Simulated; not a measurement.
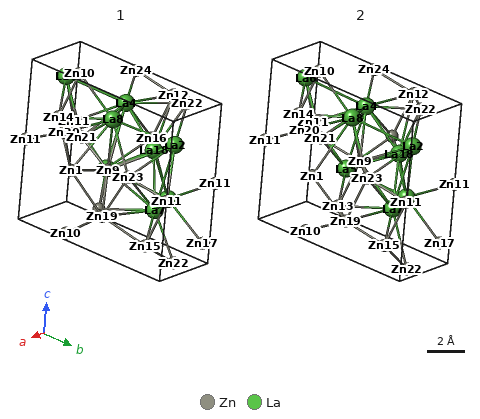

Two geometries of a defect cell of composition LaZn₂, drawn at one scale. One is the start of a relaxation, the other its converged end. The picture is a ball-and-stick view of the cell of the calculation (origin shifted), seen slightly off an axis.

All numbers below come from DFT PBEsol, scalar-relativistic, plane waves, PAW. (plane-wave cutoff 420 eV; k-point mesh 3 × 3 × 3; occupations gaussian; smearing width 0.05 eV; no spin polarisation; atoms relaxed in a fixed cell; force threshold 0.03 eV/Å; at most 40 steps)

**Which one is relaxed?**

Structure 1 is the relaxed one. Atoms near the defect were shaken at random by about 0.03 Å in each direction, so part of the fall in energy undoes that. A Zn atom moves most: 0.84 Å along [0 −1 −1]. Largest moves by element: Zn 0.84 Å, La 0.48 Å. The cell doesn't change. Among the contacts that change: Zn–Zn 3.786 → 2.931 Å, La–Zn 3.402 → 4.196 Å, Zn–Zn 3.139 → 2.573 Å, La–La 3.129 → 3.691 Å. Bond angles that change, for instance: La–Zn–La 98.3° → 108.3°, La–Zn–La 98.8° → 108.7°, La–Zn–La 77.9° → 82.9°. Over 7 geometry steps the energy falls by 2.052 eV per cell of the calculation. Largest force component: 2.2 eV/Å at the start, 0.0087 eV/Å at the end.

The PBEsol relaxation behind this (24 atoms in its input) took 5.7 min on 8 threads of Arm Neoverse V1, with a peak memory of 3.6 GiB. Command: `dft run input.yaml --threads 8 --pin off --max-ram 14336MiB --backend cpu --events-out ev --progress --plain --runs-dir out`. The host was shared, so the time is rough. The program was a development build.
